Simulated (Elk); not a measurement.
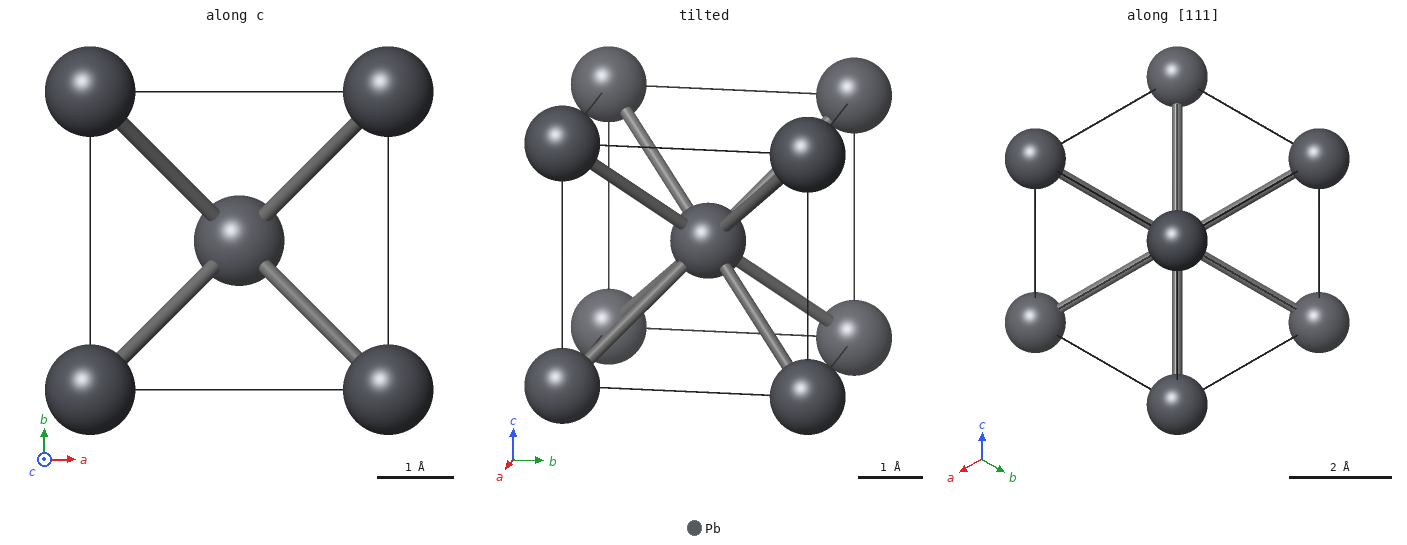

This ball-and-stick model is shown along the c axis, slightly off an axis and along [111]. The lines enclose the conventional unit cell; boundary atoms appear with their images.

Pairs joined by sticks: Pb–Pb up to 3.56 Å (cut-off distances).

The composition is Pb.

> Name the structure type.

Body-centred cubic (W type).

> To which atoms is each Pb bonded?

Each Pb has eight Pb in a cubic arrangement at about 3.4 Å.

> How far does the bonding extend?

The bonds build a three-dimensional framework.

The structure was taken from a structure listed in the Materials Project. The cell was then strained or its atoms displaced on purpose. A calculation with Elk used it as input.

Timing: the Elk run behind this took 15 s of wall time on one thread of Intel Xeon 6975P-C (Granite Rapids). Command: `OMP_NUM_THREADS=1 elk`. The host was shared with other jobs.
